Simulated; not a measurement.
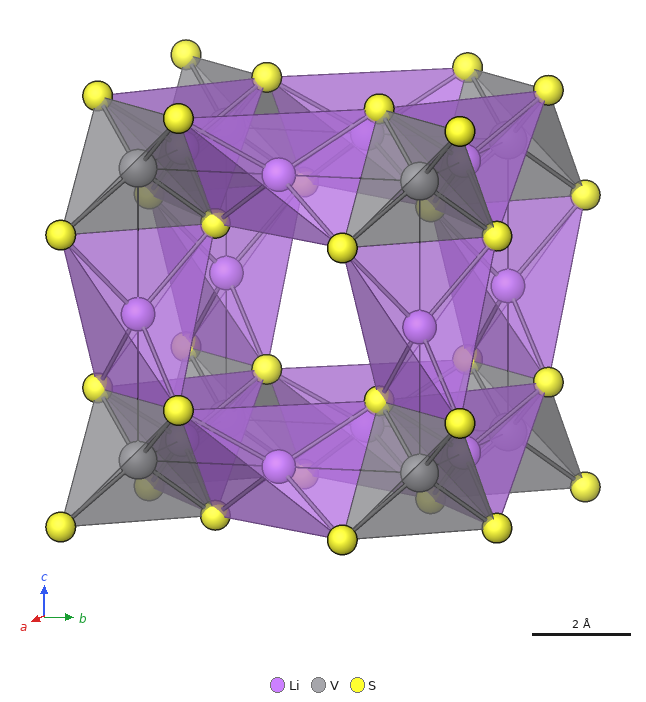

**Figure 1.** The input geometry (polyhedral view of the cell of the calculation, seen slightly off an axis; polyhedra are completed across the faces of the cell). An atom can appear more than once, as a periodic image.

## Run report: Li₃VS₄, single-point calculation

Li₃VS₄ (P-43m, 8 atoms in the cell), computed with DFT, r2SCAN, plane waves, PAW, no spin polarisation.

The structure derives from a Materials Project entry. The geometry comes from this level: r2SCAN. It belongs to a series of runs on one base structure; here: volume +6%. Figures and captions count atoms from 1; the log counts them from 0 in places.

### Output
```
scf.n_extra_bands = 6 over 23 filled bands (N_el = 46.0): the run solves 29 bands
Engine: dft, aarch64-unknown-linux-gnu
Pseudopotentials: kind: paw
Pseudopotential: Li, paw, valence charge 3, recommended cutoff 500 eV (meta_gga), Li.paw
Pseudopotential: V, paw, valence charge 13, recommended cutoff 500 eV (meta_gga), V.paw
Pseudopotential: S, paw, valence charge 6, recommended cutoff 500 eV (meta_gga), S.paw
Functional definition: r2SCAN
  parameter k0 = 0.174
  parameter k1 = 0.065
  parameter a1 = 4.9479
  exchange = r2scan_x(k0 = k0, k1 = k1, a1 = a1)
  correlation = r2scan_c
Crystal: 8 atoms, lattice volume = 221.422 Å³
Basis set: ecut = 500 eV, 5575 PW (Γ), exchange–correlation on 180×180×180 points (64 copies of the dense FFT grid, shifted against one another)
Bands: 29, of which v1, the nominal top of the filled ones, is band 23 counted from 1 (22 counted from 0)
Symmetry: 24 space group operations
Space group: P-43m (ITA 215), of the structure as read, at distance tolerance 6.0e-5 Å
k-points: 10 of 64 (time reversal used)
Non-local potential: Li, projectors of the file, l = 0: 3, l = 1: 2, l = 2: 1
Non-local potential: V, projectors of the file, l = 0: 3, l = 1: 2, l = 2: 3, l = 3: 1
Non-local potential: S, projectors of the file, l = 0: 2, l = 1: 2, l = 2: 2
PAW form: soft (Blöchl's): semilocal exchange-correlation on the pseudo side does not see the compensation charge
PAW frozen core: V, regenerated for the run's functional (the file was generated under x = pbe(κ = 0.804, μ = 0.2195149727645171), c = pbe(β = 0.06672455060314922))
PAW frozen core: S, regenerated for the run's functional (the file was generated under x = pbe(κ = 0.804, μ = 0.2195149727645171), c = pbe(β = 0.06672455060314922))
PAW one-centre angular grid: Li, 302 points (default); XC on 327 of its mesh's 2665 points in the sphere
PAW one-centre angular grid: V, 590 points (default); XC on 160 Gauss nodes
PAW one-centre angular grid: S, 302 points (default); XC on 160 Gauss nodes
Initial density: superposition of atomic densities (neutral atoms: chi_scale 0, normalization atom), corrected by the library's trained network
Initial wavefunctions: pseudopotential atomic-orbital guess
Functional: x = r2scan, c = r2scan; τ floored in thin density (d = 2e-4 eV/Å³)
SCF iter   1: F=—  HF=-7165.698401 eV  |F-HF|=—  |Δ(HF+E_count)|=         —  Δρ=1.56e-2  dr2=8.50e-1  dr2_τ=6.70e-2  ethr=1.77e-3  ⟨swp⟩=4.9  Hψ=1085  notcnv=0  defer=40
preconditioner: auto → Resta (q_TF=auto, 2.100 Å⁻¹)  ε∞=4.5  [insulator: Δε(μ)=2.391 eV  Ē_g=7.559 eV  n_scr=32 (ndim 8)  ℏωp=14.1 eV  f_vac=0.221  ε∞_Penn≈4.5]
SCF iter   2: F=—  HF=-7166.009181 eV  |F-HF|=—  |Δ(HF+E_count)|=   3.11e-1  Δρ=3.13e-2  dr2=3.45e0  dr2_τ=1.14e-1  ethr=1.77e-3  ⟨swp⟩=3.0  Hψ=630  notcnv=0  defer=38  recentre
SCF iter   3: F=—  HF=-7165.725565 eV  |F-HF|=—  |Δ(HF+E_count)|=   2.84e-1  Δρ=3.81e-3  dr2=4.14e-2  dr2_τ=6.95e-4  ethr=1.77e-3  ⟨swp⟩=3.1  Hψ=445  notcnv=0  defer=22
SCF iter   4: F=—  HF=-7165.727464 eV  |F-HF|=—  |Δ(HF+E_count)|=   1.90e-3  Δρ=3.98e-3  dr2=5.65e-2  dr2_τ=1.29e-3  ethr=8.99e-5  ⟨swp⟩=3.0  Hψ=521  notcnv=0  defer=40
SCF iter   5: F=—  HF=-7165.722727 eV  |F-HF|=—  |Δ(HF+E_count)|=   4.74e-3  Δρ=2.36e-4  dr2=2.03e-4  dr2_τ=3.53e-6  ethr=8.99e-5  ⟨swp⟩=2.0  Hψ=300  notcnv=0  defer=40
SCF iter   6: F=—  HF=-7165.722956 eV  |F-HF|=—  |Δ(HF+E_count)|=   2.29e-4  Δρ=4.78e-4  dr2=7.23e-4  dr2_τ=1.92e-5  ethr=4.42e-7  ⟨swp⟩=2.0  Hψ=530  notcnv=0  defer=40
SCF iter   7: F=—  HF=-7165.722911 eV  |F-HF|=—  |Δ(HF+E_count)|=   4.46e-5  Δρ=1.14e-4  dr2=4.86e-5  dr2_τ=1.05e-6  ethr=4.42e-7  ⟨swp⟩=2.0  Hψ=490  notcnv=0  defer=40
SCF iter   8: F=—  HF=-7165.722879 eV  |F-HF|=—  |Δ(HF+E_count)|=   3.16e-5  Δρ=4.16e-5  dr2=6.60e-6  dr2_τ=1.13e-7  ethr=1.06e-7  ⟨swp⟩=1.1  Hψ=281  notcnv=0  defer=10
SCF iter   9: F=-7165.722879 eV  HF=-7165.722879 eV  |F-HF|=7.91e-9  |Δ(HF+E_count)|=   1.09e-8  Δρ=1.78e-6  dr2=1.16e-8  dr2_τ=2.74e-10  ethr=2.17e-10  ⟨swp⟩=12.0  Hψ=1571  notcnv=0
SCF 1 converged in 9 iterations: F = -7165.722879 eV  dr2 = 1.16e-8
  greatest PAW one-centre occupation: 1.000 electrons in one spin orbital (limit 2), on the V atom at site 3 (counted from 0), in its partial waves of l = 0
```

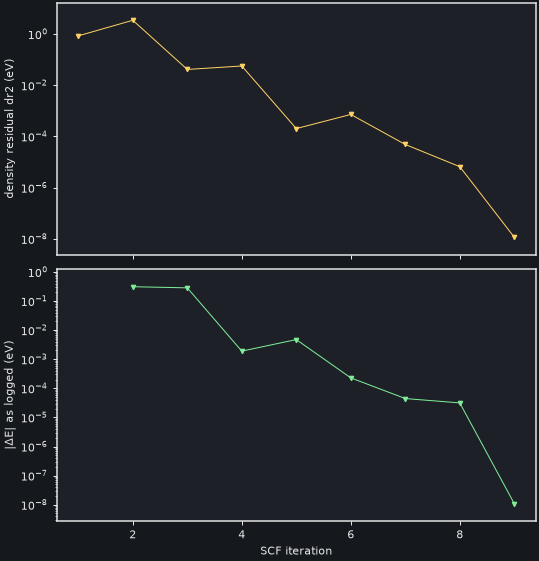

**Figure 2.** Convergence of the self-consistent field: density residual dr2 and size of the energy change against the SCF iteration. The residual falls unevenly and jumps up by a factor of two or more 2 times on the way down.

```
SCF converged after 9 iterations
Free energy (F): -7165.722879 eV
Harris-Foulkes:  -7165.722879 eV  (|F-HF|=7.91e-9)
Internal energy: -7165.722879 eV  (E = F + TS)
E sigma→0 (E₀):  -7165.722879 eV
Fermi energy:    -0.085486 eV
--- Per-component energies (eV) ---
  E_band       = -770.872815
  E_kinetic    = 823.406715
  E_local      = -4066.899835  (includes V_loc(G=0)·N_el)
  E_nonlocal   = -35.160305
  E_hartree    = 1674.749984
  E_xc         = -523.198683
  E_vxc        = -606.237812  (∫ρ·V_xc dr)
  E_paw        = -3622.932420  (= ΣΔE_a)
  E_vpaw       = -269.897087  (= ΣTr[D̂ρ^β])
  E_aug_tail   = -0.000117  (compensation charges beyond the density's cutoff)
  E_vtau       = 34.420360  (kinetic-family band-sum trace: ∫τ·v_τ [+ j·A + Jᵃ·Aᵃ] dr)
  E_ewald      = -1414.983370
  E_core_change = -0.704848  (= ΣΔE_core)
  E_smearing   = -0.000000  (= −TS)
  E_closure    = 0.000000  (closes the sum)
  Σ components = -7165.722879   (vs F -7165.722879, Δ=0.00e0)
--- Forces (eV/Å), atoms counted from 1 ---
  atom   1  Li     0.00000000    -0.00000000     0.00000000
  atom   2  Li     0.00000000    -0.00000000     0.00000000
  atom   3  Li     0.00000000    -0.00000000    -0.00000000
  atom   4  V     -0.00000000     0.00000000    -0.00000000
  atom   5  S     -0.44650929    -0.44650929    -0.44650929
  atom   6  S     -0.44650929     0.44650929     0.44650929
  atom   7  S      0.44650929    -0.44650929     0.44650929
  atom   8  S      0.44650929     0.44650929    -0.44650929
  max |Σ_I F_I| component: 2.78e-16 eV/Å
--- Stress (GPa, compression-positive) ---
       -2.237457       0.000000       0.000000
        0.000000      -2.237457      -0.000000
        0.000000       0.000000      -2.237457
  P = ⅓ Tr σ = -2.2375 GPa (-22.375 kbar)
--- Band table (eV; the first three rows and the last of 10) ---
  k-point 0: bands = ["-66.5760", "-45.6393", "-45.6389", "-45.6389", "-39.2715", "-39.2715", "-39.2715", "-11.8187", "-11.1572", "-11.1572", "-11.1572", "-2.4532", "-2.4532", "-2.3798", "-1.7926", "-1.7926", "-1.7926", "-1.3430", "-1.3430", "-1.3430", "-0.6414", "-0.6414", "-0.6414", "1.9970", "1.9970", "3.1911", "3.1911", "3.1911", "5.2125"]
  k-point 1: bands = ["-66.5760", "-45.6392", "-45.6390", "-45.6389", "-39.2715", "-39.2715", "-39.2715", "-11.7891", "-11.1931", "-11.1563", "-11.1563", "-2.4062", "-2.4016", "-2.3300", "-1.8731", "-1.7848", "-1.7848", "-1.4834", "-1.4834", "-1.4112", "-0.7680", "-0.4963", "-0.4963", "2.0767", "2.0779", "3.0465", "3.1422", "3.1422", "5.7109"]
  k-point 2: bands = ["-66.5760", "-45.6392", "-45.6391", "-45.6389", "-39.2715", "-39.2715", "-39.2714", "-11.7555", "-11.2330", "-11.1554", "-11.1554", "-2.3882", "-2.3436", "-2.1565", "-2.0520", "-1.7690", "-1.7690", "-1.6006", "-1.6006", "-1.4750", "-0.8956", "-0.3821", "-0.3821", "2.1489", "2.1529", "2.9487", "3.0937", "3.0937", "6.2512"]
  k-point 9: bands = ["-66.5760", "-45.6391", "-45.6391", "-45.6391", "-39.2714", "-39.2714", "-39.2714", "-11.6633", "-11.2123", "-11.2123", "-11.2123", "-2.4457", "-2.2766", "-2.2766", "-2.2766", "-1.9486", "-1.9486", "-1.7210", "-1.7210", "-1.7210", "-0.1725", "-0.1725", "-0.1725", "2.5052", "2.5052", "3.1274", "3.1274", "3.1274", "6.9793"]
```

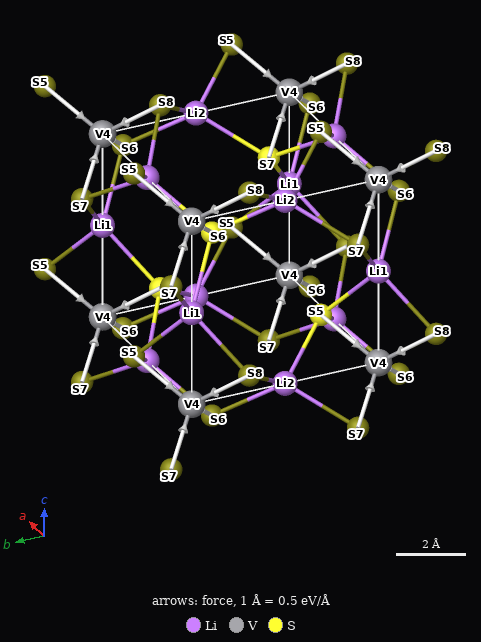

**Figure 3.** Forces on the atoms as white arrows (ball-and-stick view of the cell of the calculation, seen at an oblique angle; neighbours outside the cell are drawn fainter; atoms are numbered from 1 in the order of the input). The largest act on all 4 S atoms (0.77 eV/Å). The geometry is not a stationary point of this energy.

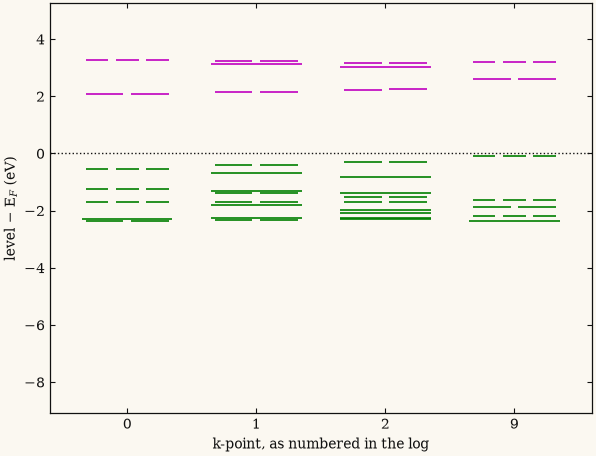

**Figure 4.** Kohn–Sham levels near the Fermi level (dotted) at the few k-points that the log prints; levels within 0.02 eV of each other stand side by side. Among these points the highest filled and lowest empty levels are 2.17 eV apart; the gap on the full mesh, 2.08 eV, has an edge at a point that isn't printed.

This output came from the following input.

### Input
```yaml
crystal:
  lattice:
    - [6.0497860452, 0.0, 0.0]
    - [0.0, 6.0497860452, 0.0]
    - [0.0, 0.0, 6.0497860452]
  atoms:
    - { symbol: Li, position: [0.0, 0.0, 0.5] }
    - { symbol: Li, position: [0.0, 0.5, 0.0] }
    - { symbol: Li, position: [0.5, 0.0, 0.0] }
    - { symbol: V, position: [0.0, 0.0, 0.0] }
    - { symbol: S, position: [0.2089106277, 0.2089106277, 0.2089106277] }
    - { symbol: S, position: [0.2089106277, 0.7910893723, 0.7910893723] }
    - { symbol: S, position: [0.7910893723, 0.2089106277, 0.7910893723] }
    - { symbol: S, position: [0.7910893723, 0.7910893723, 0.2089106277] }
kpoints:
  mp_grid: { grid: [4, 4, 4] }
hamiltonian:
  xc: r2scan
scf:
  occupations: { method: fixed }
  n_extra_bands: 6
output:
  forces: true
  stress: true
  eigenvalues: true
```

Command:
```bash
dft run input.yaml --threads 2 --pin off --max-ram 3686MiB --backend cpu --events-out ev --progress --plain --runs-dir out
```

### Summary

```tsv
quantity	value
outcome	converged
space group (tolerance 0.01 Å)	P-43m (215)
electrons treated	46
free energy	−7165.7229 eV
Fermi energy	−0.085 eV
gap on the k-point mesh	2.08 eV
pressure	−2.24 GPa
largest force (length of the vector)	0.773 eV/Å
hardware	2 threads of Arm Neoverse V2, 24 GiB of memory available, shared host
wall time	7.9 s (CPU time 16 s)
peak memory	0.75 GiB
```
